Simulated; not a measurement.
# ZrO2: element swaps in one structure, part 3 of 4

Aim: put other elements on the sites of ZrO2 (Zr → Pb; Zr → Sn), relax each crystal within the symmetry of the start, and see how size, gap and stability follow.

DFT PBE, scalar-relativistic, plane waves, PAW. Earlier steps stand in the parts before.

## 11. A loose first relaxation (SnO2)

File input.yaml:

```yaml
crystal:
  lattice:
    - [0.0, 2.3631764945, 2.3631764945]
    - [2.3631764945, 0.0, 2.3631764945]
    - [2.3631764945, 2.3631764945, 0.0]
  atoms:
    - { symbol: Sn, position: [0.0, 0.0, 0.0] }
    - { symbol: O, position: [0.25, 0.25, 0.25] }
    - { symbol: O, position: [0.75, 0.75, 0.75] }
basis:
  ecutwfc: 420
kpoints:
  mp_grid: { grid: [8, 8, 8] }
hamiltonian:
  xc: pbe
scf:
  occupations: { method: gaussian, width: 0.1 }
output:
  forces: true
  stress: true
  eigenvalues: true
relax:
  adjacent_minimum: "off"
  f_tol: 0.05
  max_steps: 60
  cell: { stress_tol: 0.5 }
```

Command:

```console
$ dft run input.yaml --threads 1 --pin off --max-ram 2560MiB --backend cpu --events-out ev --progress --plain --runs-dir out
```

The program printed:

```text
Warning: RAYON_NUM_THREADS=1 ignored (pool sized by the plan → 1); use --threads N
Engine: dft, x86_64-unknown-linux-gnu
Pseudopotentials: kind: paw
Pseudopotential: Sn, paw, valence charge 14, recommended cutoff 420 eV (normal), Sn.paw
Pseudopotential: O, paw, valence charge 6, recommended cutoff 420 eV (normal), O.paw
Functional definition: PBE
  parameter kappa = 0.804
  parameter beta = 0.06672455060314922
  exchange = pbe_x(kappa = kappa, mu = beta*pi^2/3)
  correlation = pbe_c(beta = beta)
Crystal: 3 atoms, lattice volume = 26.395 Å³
Basis set: ecut = 420 eV, 531 PW (Γ), exchange–correlation on 48×48×48 points (8 copies of the dense FFT grid, shifted against one another)
Bands: 17, of which v1, the nominal top of the filled ones, is band 13 counted from 1 (12 counted from 0)
Symmetry: 48 space group operations
Space group: Fm-3m (ITA 225), of the structure as read, at distance tolerance 3.0e-5 Å
k-points: 29 of 512
Non-local potential: Sn, projectors of the file, l = 0: 2, l = 1: 2, l = 2: 2, l = 3: 2
Non-local potential: O, projectors of the file, l = 0: 2, l = 1: 2, l = 2: 1
PAW form: soft (Blöchl's): semilocal exchange-correlation on the pseudo side does not see the compensation charge
PAW one-centre angular grid: Sn, 590 points (default); XC on 64 Gauss nodes
PAW one-centre angular grid: O, 110 points (default); XC on 64 Gauss nodes
Initial density: superposition of atomic densities (neutral atoms: chi_scale 0, normalization atom), corrected by the library's trained network
Initial wavefunctions: pseudopotential atomic-orbital guess
Functional: x = pbe(κ = 0.804, μ = 0.2195149727645171), c = pbe(β = 0.06672455060314922)
SCF iter   1: F=—  HF=-7156.609805 eV  |F-HF|=—  |Δ(HF+E_count)|=         —  Δρ=6.34e-3  dr2=9.68e-3  ethr=1.77e-3  ⟨swp⟩=5.0  Hψ=2281  notcnv=0
preconditioner: auto → none  [insulator: Δε(μ)=2.659 eV  Ē_g=22.112 eV  σ=0.100 eV  W_gap=1.00  n_scr=14 (ndim 8)  ℏωp=36.9 eV  f_vac=0.023  D(μ)=0.00/eV (n_scr^D=0)  ε∞_Penn≈3.8]
SCF iter   2: F=—  HF=-7156.605720 eV  |F-HF|=—  |Δ(HF+E_count)|=   4.09e-3  Δρ=2.54e-3  dr2=1.07e-3  ethr=3.72e-5  ⟨swp⟩=2.1  Hψ=1145  notcnv=0
SCF iter   3: F=—  HF=-7156.605564 eV  |F-HF|=—  |Δ(HF+E_count)|=   1.55e-4  Δρ=6.71e-4  dr2=4.99e-5  ethr=4.13e-6  ⟨swp⟩=2.0  Hψ=684  notcnv=0
SCF iter   4: F=—  HF=-7156.605661 eV  |F-HF|=—  |Δ(HF+E_count)|=   9.62e-5  Δρ=2.13e-4  dr2=4.03e-6  ethr=1.92e-7  ⟨swp⟩=2.6  Hψ=870  notcnv=0
iter 5 did not close the SCF: its close was put off for the readings that it lacked (scf_convergence_deferred on its scf_iter line)
SCF iter   5: F=-7156.605673 eV  HF=-7156.605673 eV  |F-HF|=1.19e-7  |Δ(HF+E_count)|=   1.25e-5  Δρ=1.93e-5  dr2=4.03e-8  ethr=1.55e-8  ⟨swp⟩=2.1  Hψ=798  notcnv=0
SCF iter   6: F=-7156.605673 eV  HF=-7156.605673 eV  |F-HF|=1.87e-10  |Δ(HF+E_count)|=   1.35e-7  Δρ=8.76e-7  dr2=1.24e-10  ethr=1.55e-10  ⟨swp⟩=2.9  Hψ=1921  notcnv=0
SCF 1 converged in 6 iterations: F = -7156.605673 eV  dr2 = 1.24e-10
relax step   1: F+E_penalty+E_count = -7156.60567329 eV  Δ(F+E_penalty+E_count) = +0.000e0 eV  max|allowed force component| = 2.313e-18 eV/Å  Δτ_max = 0.0000 Å  P = +86.917 GPa  Ω = 26.395 Å³  (6 SCF iters, dr2 threshold 1.00e-7 eV, accepted)
Crystal: 3 atoms, lattice volume = 30.446 Å³
Basis set: ecut = 420 eV, 609 PW (Γ), exchange–correlation on 48×48×48 points (8 copies of the dense FFT grid, shifted against one another)
Initial density: handed on by an earlier stage of this run
Initial wavefunctions: those handed on with the density
iter 1 solved again at ethr=1.49e-3 eV; its pass at ethr=3.10e-3 eV (dr2=3.87e-1 eV) is discarded
SCF iter   1: F=—  HF=-7158.012591 eV  |F-HF|=—  |Δ(HF+E_count)|=         —  Δρ=4.00e-2  dr2=3.87e-1  ethr=1.49e-3  ⟨swp⟩=1.0  Hψ=3226  notcnv=0
preconditioner: auto → none  [insulator: Δε(μ)=0.687 eV  Ē_g=20.575 eV  σ=0.100 eV  W_gap=1.00  n_scr=14 (ndim 8)  ℏωp=34.3 eV  f_vac=0.057  D(μ)=0.00/eV (n_scr^D=0)  ε∞_Penn≈3.8]
SCF iter   2: F=—  HF=-7157.914023 eV  |F-HF|=—  |Δ(HF+E_count)|=   9.86e-2  Δρ=1.51e-2  dr2=4.64e-2  ethr=1.49e-3  ⟨swp⟩=2.2  Hψ=836  notcnv=0
SCF iter   3: F=—  HF=-7157.901082 eV  |F-HF|=—  |Δ(HF+E_count)|=   1.29e-2  Δρ=3.37e-3  dr2=3.21e-3  ethr=1.79e-4  ⟨swp⟩=2.2  Hψ=947  notcnv=0
SCF iter   4: F=—  HF=-7157.901897 eV  |F-HF|=—  |Δ(HF+E_count)|=   8.16e-4  Δρ=1.09e-3  dr2=2.49e-4  ethr=1.23e-5  ⟨swp⟩=2.9  Hψ=808  notcnv=0
SCF iter   5: F=—  HF=-7157.902059 eV  |F-HF|=—  |Δ(HF+E_count)|=   1.61e-4  Δρ=9.71e-5  dr2=1.55e-6  ethr=9.57e-7  ⟨swp⟩=2.8  Hψ=867  notcnv=0
SCF iter   6: F=-7157.902062 eV  HF=-7157.902062 eV  |F-HF|=4.16e-8  |Δ(HF+E_count)|=   3.62e-6  Δρ=9.06e-6  dr2=1.60e-8  ethr=1.15e-9  ⟨swp⟩=7.0  Hψ=2330  notcnv=0
SCF 2 converged in 6 iterations: F = -7157.902062 eV  dr2 = 1.60e-8
relax step   2: F+E_penalty+E_count = -7157.90206228 eV  Δ(F+E_penalty+E_count) = -1.296e0 eV  max|allowed force component| = 2.853e-17 eV/Å  Δτ_max = 0.0000 Å  P = +24.635 GPa  Ω = 30.446 Å³  energy of the carried Pulay correction = -2.840e-2 eV  (6 SCF iters, dr2 threshold 3.00e-7 eV, accepted)
Crystal: 3 atoms, lattice volume = 32.410 Å³
iter 1 solved again at ethr=2.28e-4 eV; its pass at ethr=3.10e-3 eV (dr2=5.93e-2 eV) is discarded
SCF iter   1: F=—  HF=-7158.088307 eV  |F-HF|=—  |Δ(HF+E_count)|=         —  Δρ=1.50e-2  dr2=5.89e-2  ethr=2.28e-4  ⟨swp⟩=1.0  Hψ=2881  notcnv=0
preconditioner: auto → none  [insulator: Δε(μ)=0.200 eV  Ē_g=20.052 eV  σ=0.100 eV  W_gap=0.78  n_scr=14 (ndim 8)  ℏωp=33.3 eV  f_vac=0.051  D(μ)=0.04/eV (n_scr^D=0)  ε∞_Penn≈3.8]
SCF iter   2: F=—  HF=-7158.074380 eV  |F-HF|=—  |Δ(HF+E_count)|=   1.39e-2  Δρ=6.45e-3  dr2=9.54e-3  ethr=2.26e-4  ⟨swp⟩=2.1  Hψ=830  notcnv=0
SCF iter   3: F=—  HF=-7158.071793 eV  |F-HF|=—  |Δ(HF+E_count)|=   2.59e-3  Δρ=1.39e-3  dr2=5.81e-4  ethr=3.67e-5  ⟨swp⟩=2.1  Hψ=693  notcnv=0
SCF iter   4: F=—  HF=-7158.071930 eV  |F-HF|=—  |Δ(HF+E_count)|=   1.37e-4  Δρ=4.32e-4  dr2=4.00e-5  ethr=2.24e-6  ⟨swp⟩=2.9  Hψ=881  notcnv=0
SCF iter   5: F=—  HF=-7158.071952 eV  |F-HF|=—  |Δ(HF+E_count)|=   2.20e-5  Δρ=3.57e-5  dr2=2.44e-7  ethr=1.15e-9  ⟨swp⟩=4.4  Hψ=2600  notcnv=0
SCF iter   6: F=-7158.071953 eV  HF=-7158.071953 eV  |F-HF|=1.19e-8  |Δ(HF+E_count)|=   5.31e-7  Δρ=4.34e-6  dr2=3.61e-9  ethr=9.40e-10  ⟨swp⟩=2.9  Hψ=2038  notcnv=0
SCF 3 converged in 6 iterations: F = -7158.071953 eV  dr2 = 3.61e-9
relax step   3: F+E_penalty+E_count = -7158.07195271 eV  Δ(F+E_penalty+E_count) = -1.699e-1 eV  max|allowed force component| = 4.626e-17 eV/Å  Δτ_max = 0.0000 Å  P = +6.009 GPa  Ω = 32.410 Å³  energy of the carried Pulay correction = -4.078e-2 eV  (6 SCF iters, dr2 threshold 3.00e-7 eV, accepted)
Crystal: 3 atoms, lattice volume = 33.236 Å³
Basis set: ecut = 420 eV, 645 PW (Γ), exchange–correlation on 48×48×48 points (8 copies of the dense FFT grid, shifted against one another)
iter 1 solved again at ethr=3.56e-5 eV; its pass at ethr=3.10e-3 eV (dr2=9.27e-3 eV) is discarded
SCF iter   1: F=—  HF=-7158.083942 eV  |F-HF|=—  |Δ(HF+E_count)|=         —  Δρ=5.84e-3  dr2=9.25e-3  ethr=3.56e-5  ⟨swp⟩=1.0  Hψ=2772  notcnv=0
preconditioner: auto → none  [insulator: Δε(μ)=1.391 eV  Ē_g=19.851 eV  σ=0.100 eV  W_gap=0.88  n_scr=14 (ndim 8)  ℏωp=32.8 eV  f_vac=0.049  D(μ)=0.11/eV (n_scr^D=0)  ε∞_Penn≈3.7]
SCF iter   2: F=—  HF=-7158.081881 eV  |F-HF|=—  |Δ(HF+E_count)|=   2.06e-3  Δρ=2.73e-3  dr2=1.77e-3  ethr=3.56e-5  ⟨swp⟩=2.0  Hψ=747  notcnv=0
SCF iter   3: F=—  HF=-7158.081408 eV  |F-HF|=—  |Δ(HF+E_count)|=   4.74e-4  Δρ=5.78e-4  dr2=9.78e-5  ethr=6.83e-6  ⟨swp⟩=2.0  Hψ=667  notcnv=0
SCF iter   4: F=—  HF=-7158.081426 eV  |F-HF|=—  |Δ(HF+E_count)|=   1.89e-5  Δρ=1.72e-4  dr2=6.22e-6  ethr=3.76e-7  ⟨swp⟩=2.9  Hψ=825  notcnv=0
SCF iter   5: F=-7158.081431 eV  HF=-7158.081431 eV  |F-HF|=7.73e-8  |Δ(HF+E_count)|=   4.48e-6  Δρ=1.47e-5  dr2=3.90e-8  ethr=1.15e-9  ⟨swp⟩=3.9  Hψ=2332  notcnv=0
SCF 4 converged in 5 iterations: F = -7158.081431 eV  dr2 = 3.90e-8
relax step   4: F+E_penalty+E_count = -7158.08143097 eV  Δ(F+E_penalty+E_count) = -9.478e-3 eV  max|allowed force component| = 2.698e-17 eV/Å  Δτ_max = 0.0000 Å  P = -0.257 GPa  Ω = 33.236 Å³  energy of the carried Pulay correction = -4.574e-2 eV  (5 SCF iters, dr2 threshold 3.00e-7 eV, accepted)
Basis set: ecut = 420 eV, 645 PW (Γ), exchange–correlation on 50×50×50 points (8 copies of the dense FFT grid, shifted against one another)
Initial wavefunctions: pseudopotential atomic-orbital guess (no wavefunctions were taken with the density)
iter 1 solved again at ethr=4.54e-6 eV; its pass at ethr=3.10e-3 eV (dr2=1.18e-3 eV) is discarded
SCF iter   1: F=—  HF=-7158.216410 eV  |F-HF|=—  |Δ(HF+E_count)|=         —  Δρ=4.48e-3  dr2=1.19e-3  ethr=4.54e-6  ⟨swp⟩=2.6  Hψ=3330  notcnv=0
preconditioner: auto → none  [insulator: Δε(μ)=1.370 eV  Ē_g=19.865 eV  σ=0.100 eV  W_gap=0.65  n_scr=14 (ndim 8)  ℏωp=32.8 eV  f_vac=0.041  D(μ)=0.10/eV (n_scr^D=0)  ε∞_Penn≈3.7]
SCF iter   2: F=—  HF=-7158.216994 eV  |F-HF|=—  |Δ(HF+E_count)|=   5.84e-4  Δρ=1.99e-3  dr2=4.04e-4  ethr=4.54e-6  ⟨swp⟩=2.0  Hψ=726  notcnv=0
SCF iter   3: F=—  HF=-7158.217191 eV  |F-HF|=—  |Δ(HF+E_count)|=   1.97e-4  Δρ=1.04e-3  dr2=7.44e-5  ethr=1.56e-6  ⟨swp⟩=2.0  Hψ=653  notcnv=0
SCF iter   4: F=—  HF=-7158.217261 eV  |F-HF|=—  |Δ(HF+E_count)|=   7.04e-5  Δρ=1.04e-4  dr2=9.71e-7  ethr=2.86e-7  ⟨swp⟩=2.0  Hψ=726  notcnv=0
SCF iter   5: F=—  HF=-7158.217260 eV  |F-HF|=—  |Δ(HF+E_count)|=   4.81e-7  Δρ=2.00e-5  dr2=4.16e-8  ethr=3.73e-9  ⟨swp⟩=2.6  Hψ=830  notcnv=0
SCF iter   6: F=-7158.217261 eV  HF=-7158.217261 eV  |F-HF|=3.44e-10  |Δ(HF+E_count)|=   6.11e-8  Δρ=1.54e-6  dr2=3.64e-10  ethr=1.15e-11  ⟨swp⟩=2.9  Hψ=1946  notcnv=0
SCF 5 converged in 6 iterations: F = -7158.217261 eV  dr2 = 3.64e-10
relax step   5: F+E_penalty+E_count = -7158.21726055 eV  Δ(F+E_penalty+E_count) = -1.358e-1 eV  max|allowed force component| = 1.966e-17 eV/Å  Δτ_max = 0.0000 Å  P = +4.637 GPa  Ω = 33.236 Å³  stress off target by 4.64e0 GPa  SCF on the basis re-selected at this cell (its energy is not comparable with the rows above)  (6 SCF iters)
basis re-selected at this cell: Δ(F+E_penalty+E_count) = -1.358e-1 eV, ΔP = +4.894 GPa vs the last step (what re-selecting the basis moved, of the pressure what is left beyond the Pulay correction that the steps carried, after the strain that the cell walked since its last selection, with what the two solves' SCF thresholds leave and, on support functions, any second-order correction that the steps lacked; it is no measure of the basis error at this ecutwfc). The dense FFT grid was sized anew with the basis: this SCF ran on 25×25×25 points, the steps before it on 24×24×24, so part of this shift can come from that change (see relax.cell in the input reference). This SCF's stress stands 4.64e0 GPa from its target on what of the cell is left free (relax.cell.stress_tol is 5.00e-1 GPa) and its largest allowed force component is 1.97e-17 eV/Å (relax.f_tol is 5.00e-2 eV/Å): not within both, so this SCF does not close the relaxation
Crystal: 3 atoms, lattice volume = 33.906 Å³
iter 1 solved again at ethr=1.96e-5 eV; its pass at ethr=3.10e-3 eV (dr2=5.10e-3 eV) is discarded
SCF iter   1: F=—  HF=-7158.225118 eV  |F-HF|=—  |Δ(HF+E_count)|=         —  Δρ=4.21e-3  dr2=5.06e-3  ethr=1.96e-5  ⟨swp⟩=1.1  Hψ=2762  notcnv=0
preconditioner: auto → none  [insulator: Δε(μ)=1.281 eV  Ē_g=19.673 eV  σ=0.100 eV  W_gap=0.91  n_scr=14 (ndim 8)  ℏωp=32.5 eV  f_vac=0.047  D(μ)=0.11/eV (n_scr^D=0)  ε∞_Penn≈3.7]
SCF iter   2: F=—  HF=-7158.224001 eV  |F-HF|=—  |Δ(HF+E_count)|=   1.12e-3  Δρ=2.03e-3  dr2=9.66e-4  ethr=1.95e-5  ⟨swp⟩=2.1  Hψ=720  notcnv=0
SCF iter   3: F=—  HF=-7158.223742 eV  |F-HF|=—  |Δ(HF+E_count)|=   2.59e-4  Δρ=4.35e-4  dr2=6.02e-5  ethr=3.71e-6  ⟨swp⟩=2.0  Hψ=674  notcnv=0
SCF iter   4: F=—  HF=-7158.223753 eV  |F-HF|=—  |Δ(HF+E_count)|=   1.14e-5  Δρ=1.27e-4  dr2=3.80e-6  ethr=2.31e-7  ⟨swp⟩=2.9  Hψ=771  notcnv=0
SCF iter   5: F=-7158.223755 eV  HF=-7158.223755 eV  |F-HF|=4.84e-8  |Δ(HF+E_count)|=   2.14e-6  Δρ=1.08e-5  dr2=2.29e-8  ethr=1.15e-9  ⟨swp⟩=3.3  Hψ=2149  notcnv=0
SCF 6 converged in 5 iterations: F = -7158.223755 eV  dr2 = 2.29e-8
relax step   6: F+E_penalty+E_count = -7158.22375514 eV  Δ(F+E_penalty+E_count) = -6.495e-3 eV  max|allowed force component| = 4.626e-17 eV/Å  Δτ_max = 0.0000 Å  P = +0.687 GPa  Ω = 33.906 Å³  energy of the carried Pulay correction = -4.527e-3 eV  (5 SCF iters, dr2 threshold 3.00e-7 eV, accepted)
Crystal: 3 atoms, lattice volume = 34.028 Å³
iter 1 solved again at ethr=6.39e-7 eV; its pass at ethr=3.10e-3 eV (dr2=1.66e-4 eV) is discarded
SCF iter   1: F=—  HF=-7158.223163 eV  |F-HF|=—  |Δ(HF+E_count)|=         —  Δρ=7.30e-4  dr2=1.53e-4  ethr=6.39e-7  ⟨swp⟩=2.3  Hψ=2565  notcnv=0
preconditioner: auto → none  [insulator: Δε(μ)=1.273 eV  Ē_g=19.652 eV  σ=0.100 eV  W_gap=0.91  n_scr=14 (ndim 8)  ℏωp=32.5 eV  f_vac=0.046  D(μ)=0.11/eV (n_scr^D=0)  ε∞_Penn≈3.7]
SCF iter   2: F=—  HF=-7158.223136 eV  |F-HF|=—  |Δ(HF+E_count)|=   2.73e-5  Δρ=3.51e-4  dr2=2.90e-5  ethr=5.90e-7  ⟨swp⟩=2.1  Hψ=720  notcnv=0
SCF iter   3: F=—  HF=-7158.223128 eV  |F-HF|=—  |Δ(HF+E_count)|=   7.49e-6  Δρ=7.73e-5  dr2=1.94e-6  ethr=1.12e-7  ⟨swp⟩=2.0  Hψ=674  notcnv=0
SCF iter   4: F=-7158.223129 eV  HF=-7158.223128 eV  |F-HF|=7.31e-8  |Δ(HF+E_count)|=   3.91e-7  Δρ=2.35e-5  dr2=1.33e-7  ethr=1.15e-9  ⟨swp⟩=5.1  Hψ=2096  notcnv=0
SCF 7 converged in 4 iterations: F = -7158.223129 eV  dr2 = 1.33e-7
relax step   7: F+E_penalty+E_count = -7158.22312853 eV  Δ(F+E_penalty+E_count) = +6.266e-4 eV  max|allowed force component| = 4.318e-17 eV/Å  Δτ_max = 0.0000 Å  P = +0.004 GPa  Ω = 34.028 Å³  energy of the carried Pulay correction = -5.416e-3 eV  (4 SCF iters, dr2 threshold 3.00e-7 eV, accepted)
iter 1 solved again at ethr=4.96e-8 eV; its pass at ethr=3.10e-3 eV (dr2=1.29e-5 eV) is discarded
SCF iter   1: F=—  HF=-7158.228566 eV  |F-HF|=—  |Δ(HF+E_count)|=         —  Δρ=2.87e-4  dr2=3.65e-6  ethr=4.96e-8  ⟨swp⟩=3.3  Hψ=3645  notcnv=0
preconditioner: auto → none  [insulator: Δε(μ)=1.278 eV  Ē_g=19.655 eV  σ=0.100 eV  W_gap=0.91  n_scr=14 (ndim 8)  ℏωp=32.5 eV  f_vac=0.046  D(μ)=0.11/eV (n_scr^D=0)  ε∞_Penn≈3.7]
SCF iter   2: F=—  HF=-7158.228623 eV  |F-HF|=—  |Δ(HF+E_count)|=   5.70e-5  Δρ=1.32e-4  dr2=1.23e-6  ethr=1.40e-8  ⟨swp⟩=2.0  Hψ=714  notcnv=0
SCF iter   3: F=—  HF=-7158.228638 eV  |F-HF|=—  |Δ(HF+E_count)|=   1.48e-5  Δρ=6.20e-5  dr2=2.47e-7  ethr=4.73e-9  ⟨swp⟩=2.0  Hψ=657  notcnv=0
SCF iter   4: F=-7158.228641 eV  HF=-7158.228641 eV  |F-HF|=1.61e-8  |Δ(HF+E_count)|=   3.14e-6  Δρ=5.34e-6  dr2=2.37e-9  ethr=1.15e-11  ⟨swp⟩=3.9  Hψ=2233  notcnv=0
SCF 8 converged in 4 iterations: F = -7158.228641 eV  dr2 = 2.37e-9
relax step   8: F+E_penalty+E_count = -7158.22864080 eV  Δ(F+E_penalty+E_count) = -5.512e-3 eV  max|allowed force component| = 4.703e-17 eV/Å  Δτ_max = 0.0000 Å  P = +0.040 GPa  Ω = 34.028 Å³  stress off target by 4.03e-2 GPa  SCF on the basis re-selected at this cell (its energy is not comparable with the rows above)  (4 SCF iters)
basis re-selected at this cell: Δ(F+E_penalty+E_count) = -5.512e-3 eV, ΔP = +0.036 GPa vs the last step (what re-selecting the basis moved, of the pressure what is left beyond the Pulay correction that the steps carried, after the strain that the cell walked since its last selection, with what the two solves' SCF thresholds leave and, on support functions, any second-order correction that the steps lacked; it is no measure of the basis error at this ecutwfc). This SCF's stress stands 4.03e-2 GPa from its target on what of the cell is left free (relax.cell.stress_tol is 5.00e-1 GPa) and its largest allowed force component is 4.70e-17 eV/Å (relax.f_tol is 5.00e-2 eV/Å): within both
SCF converged after 4 iterations
Free energy (F): -7158.228641 eV
Harris-Foulkes:  -7158.228641 eV  (|F-HF|=1.61e-8)
Internal energy: -7158.228089 eV  (E = F + TS)
E sigma→0 (E₀):  -7158.228365 eV
Entropy (-TS):   -0.000552 eV (-0.184 meV/atom)
Fermi energy:    11.047334 eV
--- Per-component energies (eV) ---
  E_band       = -26.225748
  E_kinetic    = 539.892858
  E_local      = -1227.491408  (includes V_loc(G=0)·N_el)
  E_nonlocal   = 66.732909
  E_hartree    = 659.962349
  E_xc         = -527.229620
  E_vxc        = -281.695480  (∫ρ·V_xc dr)
  E_paw        = -4463.313563  (= ΣΔE_a)
  E_vpaw       = -443.594409  (= ΣTr[D̂ρ^β])
  E_aug_tail   = 0.004869  (compensation charges beyond the density's cutoff)
  E_ewald      = -2206.786484
  E_smearing   = -0.000552  (= −TS)
  E_closure    = -0.000000  (closes the sum)
  Σ components = -7158.228641   (vs F -7158.228641, Δ=0.00e0)
--- Forces (eV/Å), atoms counted from 1 ---
  atom   1  Sn    -0.00000000     0.00000000     0.00000000
  atom   2  O      0.00000000     0.00000000     0.00000000
  atom   3  O     -0.00000000    -0.00000000     0.00000000
  max |Σ_I F_I| component: 2.31e-17 eV/Å
--- Stress (GPa, compression-positive) ---
        0.040284      -0.000000      -0.000000
       -0.000000       0.040284      -0.000000
       -0.000000      -0.000000       0.040284
  P = ⅓ Tr σ = 0.0403 GPa (0.403 kbar)
--- Band table (eV; the first three rows and the last of 29) ---
  k-point 0: bands = ["-9.6028", "-9.6028", "-9.6028", "-9.4787", "-9.4787", "-8.3577", "-4.7443", "8.1658", "8.1658", "8.1658", "9.6453", "9.6453", "9.6453", "10.8033", "17.9589", "17.9589", "17.9589"]
  k-point 1: bands = ["-9.6564", "-9.5924", "-9.5924", "-9.4789", "-9.4789", "-8.2041", "-4.7439", "7.6008", "8.0904", "8.0904", "8.6628", "9.5418", "9.5418", "12.2311", "17.8254", "18.3272", "18.3272"]
  k-point 2: bands = ["-9.7997", "-9.5733", "-9.5733", "-9.4730", "-9.4730", "-7.7268", "-4.8536", "6.3418", "7.9256", "7.9256", "7.9561", "9.2914", "9.2914", "13.9205", "17.9296", "19.2940", "19.2940"]
  k-point 28: bands = ["-9.8370", "-9.8370", "-9.5156", "-9.4635", "-9.4588", "-5.7074", "-5.7074", "3.0700", "5.1885", "7.9366", "7.9366", "10.6816", "10.9534", "15.1112", "20.1589", "20.3156", "20.3156"]
--- Relaxed structure (6 steps of the walk, 6 accepted, 2 SCFs on fresh bases) ---
  F+E_penalty+E_count = -7158.22864080 eV   max|allowed force component| = 4.703e-17 eV/Å   (the final SCF, on the basis selected at the relaxed cell)
  cell:  # Å, volume = 34.0278 Å³
    - [-1.5349808613219979e-33, 2.571982266874537, 2.571982266874537]
    - [2.571982266874537, -3.6208987144642275e-33, 2.571982266874537]
    - [2.571982266874537, 2.571982266874537, -1.1751201750865453e-33]
  atoms:
    - { symbol: Sn, position: [1.1946777656786604e-33, -1.1222355366564721e-33, -3.4358769121436777e-34] }
    - { symbol: O, position: [0.25, 0.25, 0.25] }
    - { symbol: O, position: [0.75, 0.75, 0.75] }
```

Wall time 6.7 s (1 thread of Intel Xeon Platinum 8488C (Sapphire Rapids), shared host); peak memory 0.37 GiB.

Relaxation path:

| step | E - E(step 1) (eV/cell) | largest force component (eV/Å) | pressure (GPa) | volume (Å³) |
| --- | --- | --- | --- | --- |
| 1 | 0.0000 | 0.0000 | 86.92 | 26.39 |
| 2 | -1.2964 | 0.0000 | 24.63 | 30.45 |
| 3 | -1.4663 | 0.0000 | 6.01 | 32.41 |
| 4 | -1.4758 | 0.0000 | -0.26 | 33.24 |
| 5 | -1.6116 | 0.0000 | 4.64 | 33.24 |
| 6 | -1.6181 | 0.0000 | 0.69 | 33.91 |
| 7 | -1.6175 | 0.0000 | 0.00 | 34.03 |
| 8 | -1.6230 | 0.0000 | 0.04 | 34.03 |

Step 1 is the start. Steps 5, 8 each repeat the geometry before them on a plane-wave basis chosen anew, so the energy can jump there without any move. The walk judges its steps with a correction for the finite basis (Pulay term) that this column leaves out, so accepted steps can climb here and lower ones be refused.

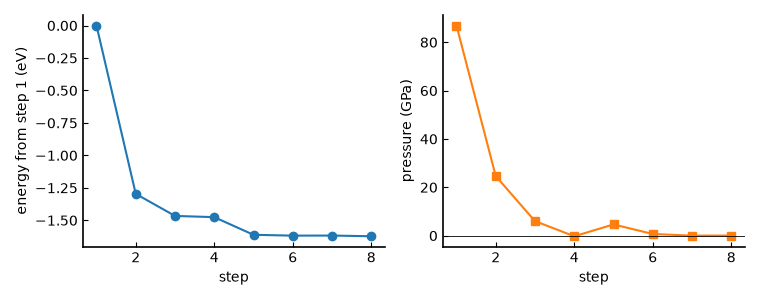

Energy and pressure along the relaxation.

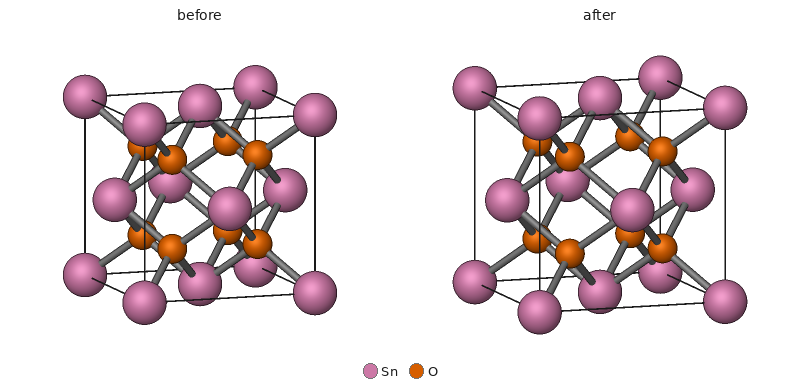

The structure before (left) and after (right) the relaxation, drawn at the same scale.

Lengths and angles in the start's conventional setting:

|  | before | after | change |
| --- | --- | --- | --- |
| a (Å) | 4.726 | 5.144 | +8.8 % |
| b (Å) | 4.726 | 5.144 | +8.8 % |
| c (Å) | 4.726 | 5.144 | +8.8 % |
| volume (Å³/atom) | 8.80 | 11.34 | +28.9 % |
| shortest distance (Å) | 2.047 | 2.227 | +8.8 % |
| space group (0.01 Å) | Fm-3m | Fm-3m | same |

Forces and stress were held to the start's 48 operations: a distortion of lower symmetry was not tested.

[end of part 3 of 4]
